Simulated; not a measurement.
## Geometry relaxation of Mo (part 1 of 2)

Mo (I4/mmm, 2 atoms in the cell), computed with DFT PBEsol, scalar-relativistic, plane waves, PAW, no spin polarisation.

The structure derives from a Materials Project entry. It belongs to a series of runs on one base structure; here: biaxial strain in the a-b plane, c and atoms relaxed: -2.0 %. Figures and captions count atoms from 1; the log counts them from 0 in places.

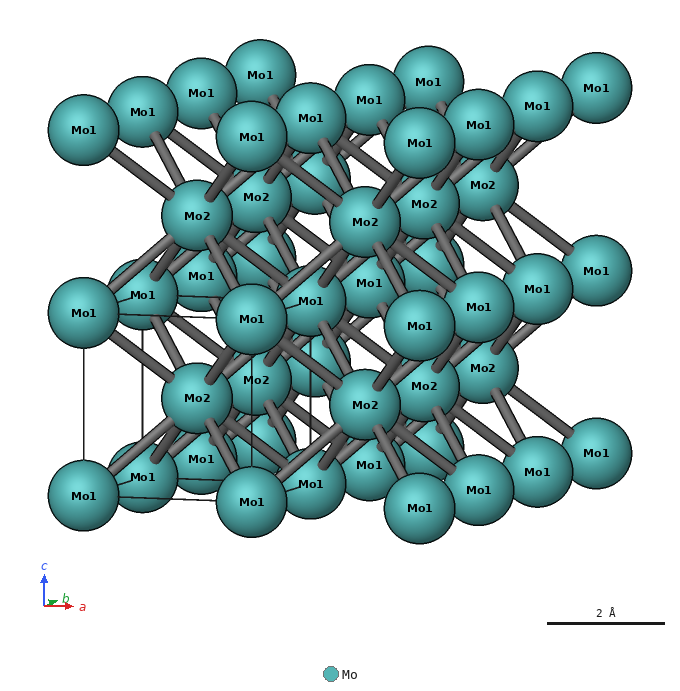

The input geometry (ball-and-stick view of the cell of the calculation, repeated 2 × 3 × 2, seen slightly off an axis; atoms are numbered from 1 in the order of the input). Near neighbours in the crystal (not all of them lie inside the picture): Mo has 8 Mo at 2.69 Å.

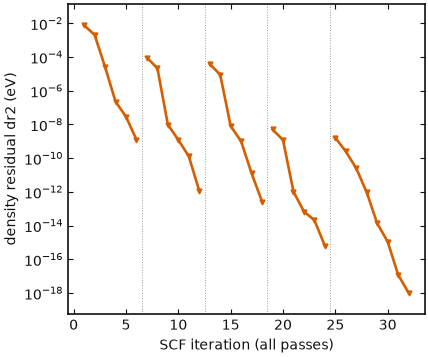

Convergence of the self-consistent field: density residual dr2 against the SCF iteration. The dotted lines part the SCF passes of the relaxation: geometry steps, rejected trials and re-solves on a re-selected basis. The 5 passes take 6 to 8 iterations each, 32 in all.

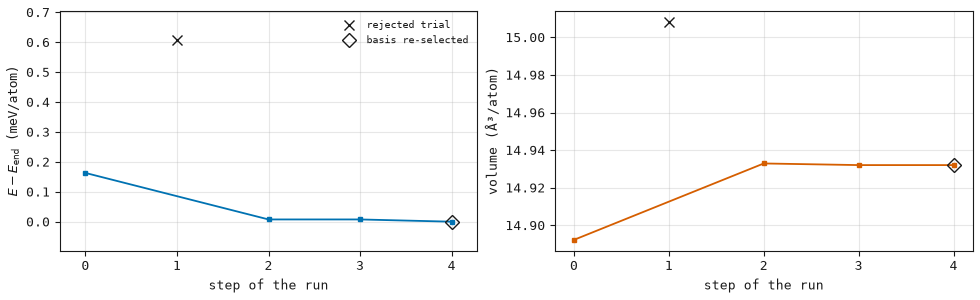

Progress of the relaxation, step by step (the first geometry is step 0 here and step 1 in the log). After 3 geometry steps the energy has fallen by 0.2 meV per atom. All forces vanish by symmetry, so only the cell relaxes. Pressure: 8.68 GPa at the start and 7.87 GPa at the end. The line search rejected the trial step at point 1 (counted from 0) and went back. No atom moves by more than 0.005 Å relative to the cell. The volume changes by +0.3 %, with a = b stay at 3.067 Å, c 3.167 → 3.175 Å (+0.3 %). The space group stays I4/mmm (No. 139). A last SCF at the same geometry on a re-selected plane-wave basis shifts the energy by next to nothing (0.0 meV per atom). (Atoms are counted from 1 in the order of the input.)

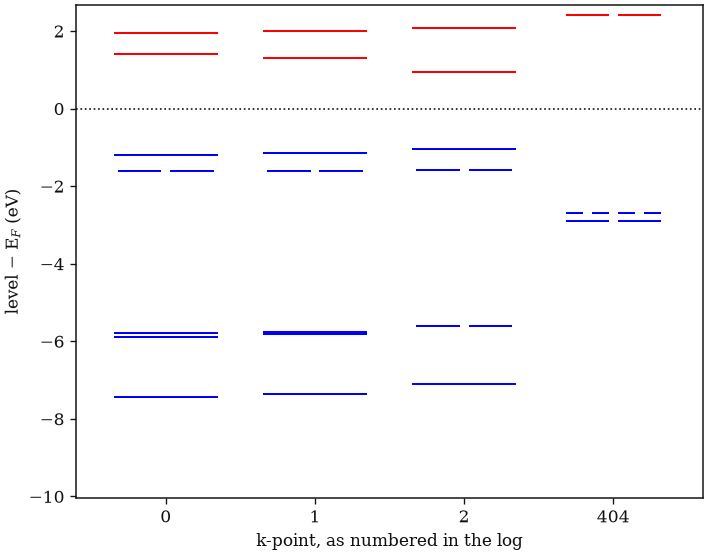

Kohn–Sham levels near the Fermi level (dotted) at the few k-points that the log prints; levels within 0.02 eV of each other stand side by side. The system is metallic on the full mesh.

The input that produced these results follows, with the program's output.

## Input file
```yaml
crystal:
  lattice:
    - [3.0667531673, 0.0, 0.0]
    - [0.0, 3.0667531673, 0.0]
    - [0.0, 0.0, 3.1668920463]
  atoms:
    - { symbol: Mo, position: [0.0, 0.0, 0.0] }
    - { symbol: Mo, position: [0.5, 0.5, 0.5] }
basis:
  ecutwfc: 420
kpoints:
  mp_grid: { grid: [16, 16, 16] }
hamiltonian:
  xc: pbesol
scf:
  occupations: { method: gaussian, width: 0.1 }
output:
  forces: true
  stress: true
  eigenvalues: true
relax:
  adjacent_minimum: "off"
  f_tol: 0.008
  max_steps: 40
  cell: { stress_tol: 0.015, fix: [a, b, gamma] }
```

Command:
```bash
dft run input.yaml --threads 1 --pin off --max-ram 2560MiB --backend cpu --events-out ev --progress --plain --runs-dir out
```

## Output
```
Engine: dft, aarch64-unknown-linux-gnu
Pseudopotentials: kind: paw
Pseudopotential: Mo, paw, valence charge 14, recommended cutoff 420 eV (normal), Mo.paw
Functional definition: PBEsol
  exchange = pbesol_x
  correlation = pbesol_c
Crystal: 2 atoms, lattice volume = 29.785 Å³
Basis set: ecut = 420 eV, 595 PW (Γ), exchange–correlation on 48×48×48 points (8 copies of the dense FFT grid, shifted against one another)
Bands: 18, of which v1, the nominal top of the filled ones, is band 14 counted from 1 (13 counted from 0)
Symmetry: 32 space group operations
Space group: I4/mmm (ITA 139), of the structure as read, at distance tolerance 3.1e-5 Å
k-points: 405 of 4096
Non-local potential: Mo, projectors of the file, l = 0: 3, l = 1: 2, l = 2: 2, l = 3: 1
PAW form: soft (Blöchl's): semilocal exchange-correlation on the pseudo side does not see the compensation charge
PAW frozen core: Mo, regenerated for the run's functional, and the local potential with it (the file was generated under x = pbe(κ = 0.804, μ = 0.2195149727645171), c = pbe(β = 0.06672455060314922))
PAW one-centre angular grid: Mo, 590 points (default); XC on 64 Gauss nodes
Initial density: superposition of atomic densities (neutral atoms: chi_scale 0, normalization atom), corrected by the library's trained network
Initial wavefunctions: pseudopotential atomic-orbital guess
Functional: x = pbesol(κ = 0.804, μ = 0.12345679012345678), c = pbesol(β = 0.046)
SCF iter   1: F=—  HF=-9794.899672 eV  |F-HF|=—  |Δ(HF+E_count)|=         —  Δρ=6.37e-3  dr2=7.63e-3  ethr=1.77e-3  ⟨swp⟩=5.1  Hψ=32287  notcnv=0
preconditioner: auto → none  [metal: Δε(μ)=0.004 eV  Ē_g=4.910 eV  σ=0.100 eV  W_gap=0.02  n_scr=6 (ndim 8)  ℏωp=23.6 eV  f_vac=0.000  D(μ)=1.40/eV (n_scr^D=18)  sad-step TF]
SCF iter   2: F=—  HF=-9794.897461 eV  |F-HF|=—  |Δ(HF+E_count)|=   2.21e-3  Δρ=3.44e-3  dr2=2.08e-3  ethr=2.72e-5  ⟨swp⟩=1.7  Hψ=12791  notcnv=0
SCF iter   3: F=—  HF=-9794.896782 eV  |F-HF|=—  |Δ(HF+E_count)|=   6.79e-4  Δρ=3.07e-4  dr2=2.61e-5  ethr=7.41e-6  ⟨swp⟩=2.0  Hψ=9564  notcnv=0
SCF iter   4: F=—  HF=-9794.896775 eV  |F-HF|=—  |Δ(HF+E_count)|=   7.36e-6  Δρ=4.94e-5  dr2=2.26e-7  ethr=9.32e-8  ⟨swp⟩=2.3  Hψ=12471  notcnv=0
iter 5 did not close the SCF: its close was put off for the readings that it lacked (scf_convergence_deferred on its scf_iter line)
SCF iter   5: F=-9794.896775 eV  HF=-9794.896775 eV  |F-HF|=1.96e-8  |Δ(HF+E_count)|=   2.80e-7  Δρ=1.15e-5  dr2=2.92e-8  ethr=8.05e-10  ⟨swp⟩=2.8  Hψ=12743  notcnv=0
SCF iter   6: F=-9794.896775 eV  HF=-9794.896775 eV  |F-HF|=9.37e-10  |Δ(HF+E_count)|=   8.34e-9  Δρ=2.56e-6  dr2=1.24e-9  ethr=1.04e-10  ⟨swp⟩=2.1  Hψ=24882  notcnv=0
SCF 1 converged in 6 iterations: F = -9794.896775 eV  dr2 = 1.24e-9
  greatest PAW one-centre occupation: 0.999 electrons in one spin orbital (limit 2), on the Mo atom at site 1 (counted from 0), in its partial waves of l = 0
relax step   1: F+E_penalty+E_count = -9794.89677478 eV  Δ(F+E_penalty+E_count) = +0.000e0 eV  max|allowed force component| = 6.409e-30 eV/Å  Δτ_max = 0.0000 Å  P = +8.684 GPa  Ω = 29.785 Å³  fix = [a, b, gamma]  reactions: a +12.365, b +12.365 GPa  (6 SCF iters, dr2 threshold 1.00e-7 eV, accepted)
Crystal: 2 atoms, lattice volume = 30.016 Å³
Initial density: handed on by an earlier stage of this run
Initial wavefunctions: those handed on with the density
iter 1 solved again at ethr=3.27e-7 eV; its pass at ethr=3.10e-3 eV (dr2=9.15e-5 eV) is discarded
SCF iter   1: F=—  HF=-9794.895875 eV  |F-HF|=—  |Δ(HF+E_count)|=         —  Δρ=9.94e-4  dr2=9.27e-5  ethr=3.27e-7  ⟨swp⟩=2.3  Hψ=47092  notcnv=0
preconditioner: auto → none  [metal: Δε(μ)=0.004 eV  Ē_g=4.844 eV  σ=0.100 eV  W_gap=0.02  n_scr=6 (ndim 8)  ℏωp=23.5 eV  f_vac=0.000  D(μ)=1.49/eV (n_scr^D=18)]
SCF iter   2: F=—  HF=-9794.895884 eV  |F-HF|=—  |Δ(HF+E_count)|=   9.57e-6  Δρ=4.86e-4  dr2=2.16e-5  ethr=3.27e-7  ⟨swp⟩=1.0  Hψ=7290  notcnv=0
iter 3 did not close the SCF: its close was put off for the readings that it lacked (scf_convergence_deferred on its scf_iter line)
SCF iter   3: F=-9794.895888 eV  HF=-9794.895887 eV  |F-HF|=3.03e-9  |Δ(HF+E_count)|=   3.24e-6  Δρ=1.11e-5  dr2=9.72e-9  ethr=7.72e-8  ⟨swp⟩=1.0  Hψ=7290  notcnv=0
iter 4 did not close the SCF: its close was put off for the readings that it lacked (scf_convergence_deferred on its scf_iter line)
SCF iter   4: F=-9794.895888 eV  HF=-9794.895888 eV  |F-HF|=4.89e-10  |Δ(HF+E_count)|=   3.20e-8  Δρ=3.87e-6  dr2=1.22e-9  ethr=3.47e-11  ⟨swp⟩=2.0  Hψ=12985  notcnv=0
iter 5 did not close the SCF: its close was put off for the readings that it lacked (scf_convergence_deferred on its scf_iter line)
SCF iter   5: F=-9794.895888 eV  HF=-9794.895888 eV  |F-HF|=9.82e-11  |Δ(HF+E_count)|=  1.60e-10  Δρ=7.25e-7  dr2=1.29e-10  ethr=4.35e-12  ⟨swp⟩=2.0  Hψ=12984  notcnv=0
SCF iter   6: F=-9794.895888 eV  HF=-9794.895888 eV  |F-HF|=1.82e-12  |Δ(HF+E_count)|=  4.73e-11  Δρ=1.11e-7  dr2=1.15e-12  ethr=1.00e-12  ⟨swp⟩=1.0  Hψ=19052  notcnv=0
SCF 2 converged in 6 iterations: F = -9794.895888 eV  dr2 = 1.15e-12
relax step   2: F+E_penalty+E_count = -9794.89588753 eV  Δ(F+E_penalty+E_count) = +8.873e-4 eV  max|allowed force component| = 3.008e-30 eV/Å  Δτ_max = 0.0000 Å  P = +6.361 GPa  Ω = 30.016 Å³  energy of the carried Pulay correction = -4.418e-5 eV  fix = [a, b, gamma]  (6 SCF iters, dr2 threshold 2.00e-7 eV, rejected (line search))
Crystal: 2 atoms, lattice volume = 29.866 Å³
iter 1 solved again at ethr=3.34e-7 eV; its pass at ethr=3.10e-3 eV (dr2=9.37e-5 eV) is discarded
SCF iter   1: F=—  HF=-9794.897079 eV  |F-HF|=—  |Δ(HF+E_count)|=         —  Δρ=6.46e-4  dr2=3.88e-5  ethr=3.34e-7  ⟨swp⟩=3.1  Hψ=43975  notcnv=0
preconditioner: auto → none  [metal: Δε(μ)=0.003 eV  Ē_g=4.874 eV  σ=0.100 eV  W_gap=0.02  n_scr=6 (ndim 8)  ℏωp=23.5 eV  f_vac=0.000  D(μ)=1.43/eV (n_scr^D=18)]
SCF iter   2: F=—  HF=-9794.897085 eV  |F-HF|=—  |Δ(HF+E_count)|=   5.84e-6  Δρ=3.16e-4  dr2=9.05e-6  ethr=1.39e-7  ⟨swp⟩=1.0  Hψ=7290  notcnv=0
SCF iter   3: F=—  HF=-9794.897086 eV  |F-HF|=—  |Δ(HF+E_count)|=   1.03e-6  Δρ=8.27e-6  dr2=8.04e-9  ethr=3.23e-8  ⟨swp⟩=1.0  Hψ=7290  notcnv=0
SCF iter   4: F=—  HF=-9794.897086 eV  |F-HF|=—  |Δ(HF+E_count)|=   4.18e-7  Δρ=2.48e-6  dr2=1.00e-9  ethr=2.87e-11  ⟨swp⟩=2.0  Hψ=12998  notcnv=0
SCF iter   5: F=—  HF=-9794.897086 eV  |F-HF|=—  |Δ(HF+E_count)|=  2.13e-10  Δρ=5.13e-7  dr2=1.25e-11  ethr=3.57e-12  ⟨swp⟩=2.9  Hψ=12877  notcnv=0
SCF iter   6: F=-9794.897086 eV  HF=-9794.897086 eV  |F-HF|=3.64e-12  |Δ(HF+E_count)|=  3.64e-12  Δρ=4.73e-8  dr2=2.68e-13  ethr=1.00e-12  ⟨swp⟩=4.7  Hψ=26717  notcnv=0
SCF 3 converged in 6 iterations: F = -9794.897086 eV  dr2 = 2.68e-13
relax step   3: F+E_penalty+E_count = -9794.89708580 eV  Δ(F+E_penalty+E_count) = -3.110e-4 eV  max|allowed force component| = 7.198e-30 eV/Å  Δτ_max = 0.0000 Å  P = +7.857 GPa  Ω = 29.866 Å³  energy of the carried Pulay correction = -1.554e-5 eV  fix = [a, b, gamma]  reactions: a +11.799, b +11.799 GPa  (6 SCF iters, accepted)
Crystal: 2 atoms, lattice volume = 29.864 Å³
iter 1 solved again at ethr=4.35e-11 eV; its pass at ethr=3.10e-3 eV (dr2=1.22e-8 eV) is discarded
```

The PBEsol cell relaxation behind this (2 atoms in its input) needed 58 s of wall time on one thread of Arm Neoverse V2, with a peak memory of 0.46 GiB. The host was shared, and the program was a development build.
